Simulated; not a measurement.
## STM study: ZrPt(100) (Pm-3m bulk, 8 atomic planes (those closer than 0.6 Å count as one), 12 Å, Pt-terminated)

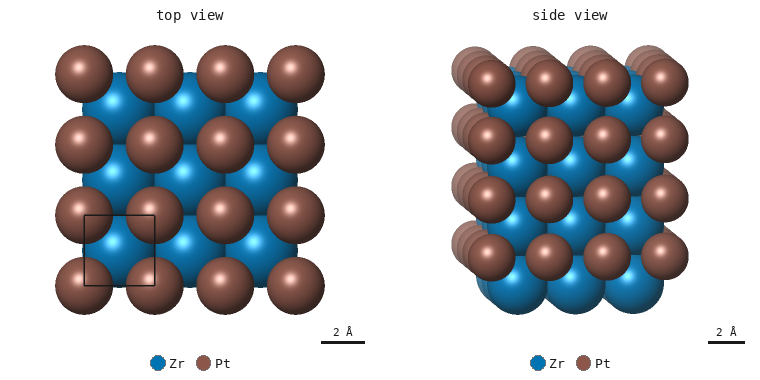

The relaxed structure from above and from the side.

The calculation used DFT PBE, scalar-relativistic, plane waves, PAW. Cutoff 420 eV, 15 × 15 k-points, Gaussian smearing 0.1 eV, dipole correction. The slab is a cut without reconstruction beyond its cell, at the source's lattice constants, with its lower half held fixed and the rest relaxed. No spin polarisation. Spin–orbit coupling is left out; with Pt it can shift levels and gaps. The run couldn't confirm all of its levels under its output density. The run warns that the functional's potential is rough in the thin density of the vacuum, where the tip is; weak contrasts and barriers may feel it. On this mesh the free atoms still feel up to 0.12 eV/Å.

Model: Tersoff–Hamann, s-wave tip, no tip–sample forces. Bias windows are sharp sums over the levels of the k mesh.

Input file:

```yaml
crystal:
  lattice:
    - [3.31, 0.0, 0.0]
    - [0.0, 3.31, 0.0]
    - [0.0, 0.0, 29.5850002143]
  atoms:
    - { symbol: Zr, position: [0.5, 0.5, 0.3042082114] }
    - { symbol: Pt, position: [0.0, 0.0, 0.360148721] }
    - { symbol: Zr, position: [0.5, 0.5, 0.4160892306] }
    - { symbol: Pt, position: [0.0, 0.0, 0.4720297402] }
    - { symbol: Zr, position: [0.5, 0.5, 0.53082227] }
    - { symbol: Pt, position: [0.0, 0.0, 0.5865542762] }
    - { symbol: Zr, position: [0.5, 0.5, 0.6485225423] }
    - { symbol: Pt, position: [0.0, 0.0, 0.696502896] }
basis:
  ecutwfc: 420
  fft_grid_basis: typed
kpoints:
  mp_grid: { grid: [15, 15, 1] }
hamiltonian:
  xc: pbe
scf:
  occupations: { method: gaussian, width: 0.1 }
output:
  forces: true
  eigenvalues: true
  band_densities:
    - { e_range: [-2.0, -1.0] }
    - { e_range: [-1.0, -0.5] }
    - { e_range: [-0.5, -0.25] }
    - { e_range: [-0.25, 0.0] }
    - { e_range: [0.0, 0.25] }
    - { e_range: [0.25, 0.5] }
    - { e_range: [0.5, 1.0] }
    - { e_range: [1.0, 1.5] }
  band_residual_tolerance: 1.0e-05
  write_potential: true
  elf: true
  write_density: true
  volumetric_format: npy
efield:
  axis: 3
  dipole_correction: true
  ramp_width: 0.04
checkpoint:
  read: start.run
  write: ck
  compress: false
  write_wavefunctions: false
  write_every: 100000
```

Command:

```sh
dft run input.yaml --threads 1 --pin off --max-ram 2211MiB --backend cpu --events-out ev --progress --plain --runs-dir out
```

This last single point, started from the relaxation's saved density, took 3.1 min on 1 thread of Arm Neoverse V2, with other jobs on the host, peak memory 1 GiB.

Part 1: One image

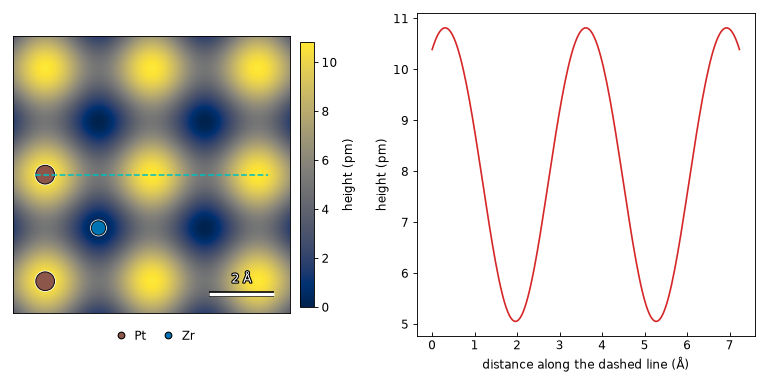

Constant-current image at a set point of 1.0 × 10⁻⁵ e/Å³ of this surface, sample bias −2.00 V. The atoms seen from above are drawn over one corner (deeper ones smaller). The right panel is the profile along the dashed line.

Q: Assign the bright and dark features to the surface structure.

A: The brightest spots lie over the top Pt atoms; the darkest points are over the Zr atoms 1.4 Å below the top plane. The corrugation is 11 pm at a mean tip height of 4.5 Å.

Part 2: Approach curves

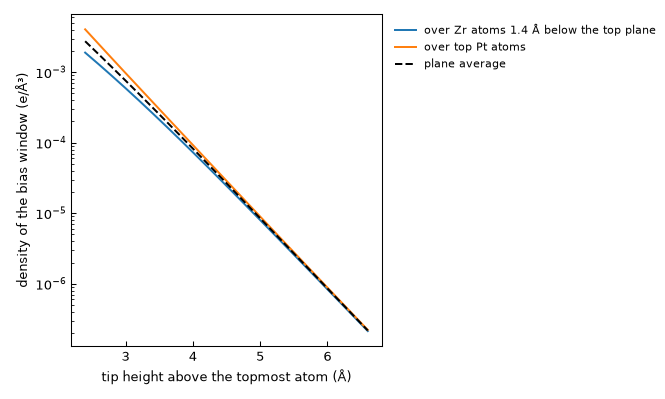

Approach curves over this surface at a sample bias of +1.50 V.

Q: Estimate the decay constant and the apparent barrier, and compare with the vacuum level, which the run puts 4.73 eV above zero bias.

A: Near 4 Å the plane average falls as exp(−2.25 z/Å), a factor of 9.5 per ångström, which gives an apparent barrier of 4.8 eV (0.952 eV Å² times the slope squared). The upper edge of the window lies 3.23 eV under the vacuum level. The apparent barrier is well above 3.23 eV. At 4 Å the 0.50 eV of states nearest the upper edge carry 17 % of the density, so deeper states, or ones away from the zone centre, set the barrier.

Part 3: States by depth

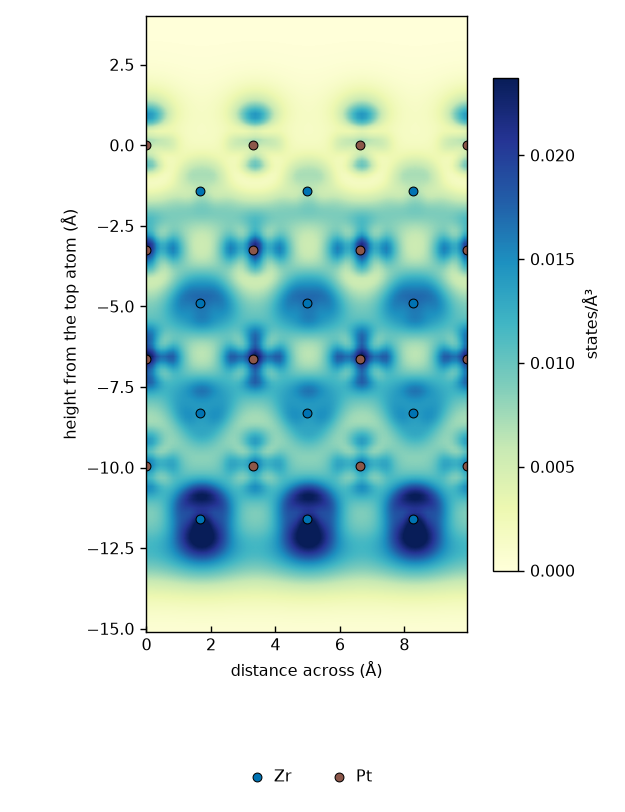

Density of all states between −0.50 and −0.25 eV (zero: the Fermi level) of this surface: side view, averaged along the second cell vector.

The picture shows the smooth PAW orbitals' density alone, which lacks about 13 % of these states' charge, near the nuclei; the shares below count all of it.

Q: Where in the slab do these states sit?

A: The window holds 2 states per cell. Shares by plane (space cut midway between planes), top to bottom: Pt 7 %, Zr 6 %, Pt 12 %, Zr 12 %, Pt 14 %, Zr 12 %, Pt 12 %, Zr 27 %; the outer planes' shares include the vacuum, and density in a gap between layers is shared out between the planes on either side.

Part 4: Bias series

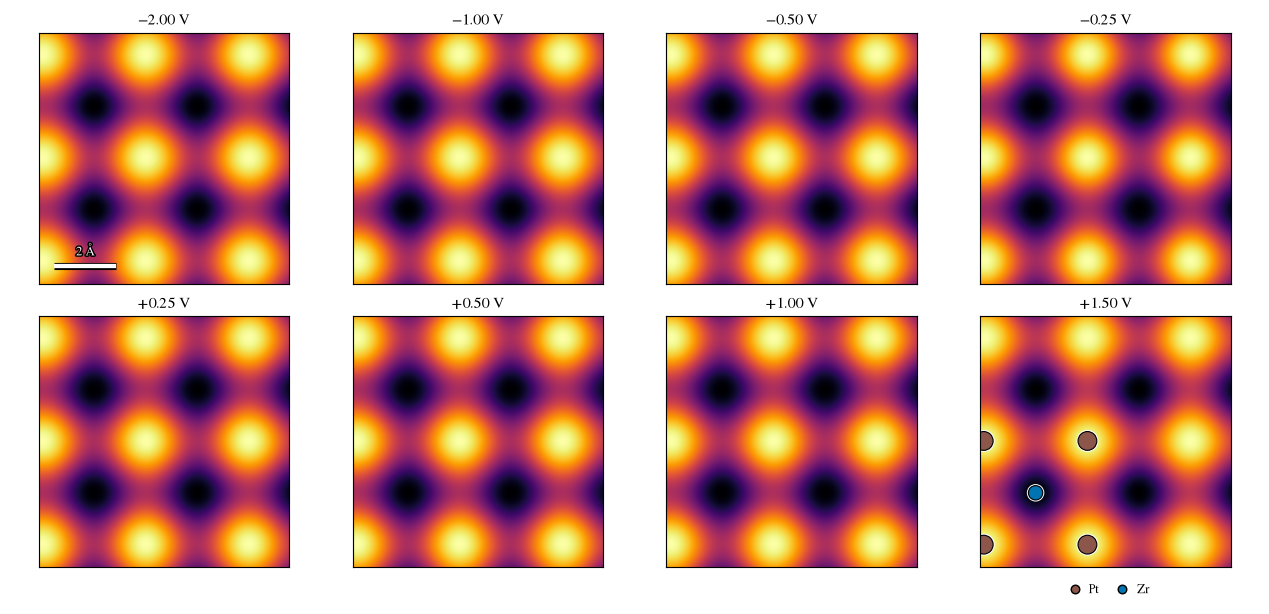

Constant-current images of this surface at 8 sample biases, each on its own colour scale; the last has the atoms seen from above drawn over one corner (deeper ones smaller).

Q: How do the images change with bias?

A:
| bias | set point (e/Å³) | corrugation | brightest over |
| --- | --- | --- | --- |
| −2.00 V | 1.2 × 10⁻⁴ | 25 pm | top Pt atoms |
| −1.00 V | 6.9 × 10⁻⁵ | 23 pm | top Pt atoms |
| −0.50 V | 5.4 × 10⁻⁵ | 18 pm | top Pt atoms |
| −0.25 V | 1.6 × 10⁻⁵ | 9 pm | top Pt atoms |
| +0.25 V | 5.5 × 10⁻⁵ | 17 pm | top Pt atoms |
| +0.50 V | 1.2 × 10⁻⁴ | 16 pm | top Pt atoms |
| +1.00 V | 2.1 × 10⁻⁴ | 16 pm | top Pt atoms |
| +1.50 V | 2.5 × 10⁻⁴ | 15 pm | top Pt atoms |

The slab has states at the Fermi level, so this model gives a current down to small biases. Its work function (top face) is 4.73 eV.

The weakest contrasts here depend on the k mesh and on the tip.
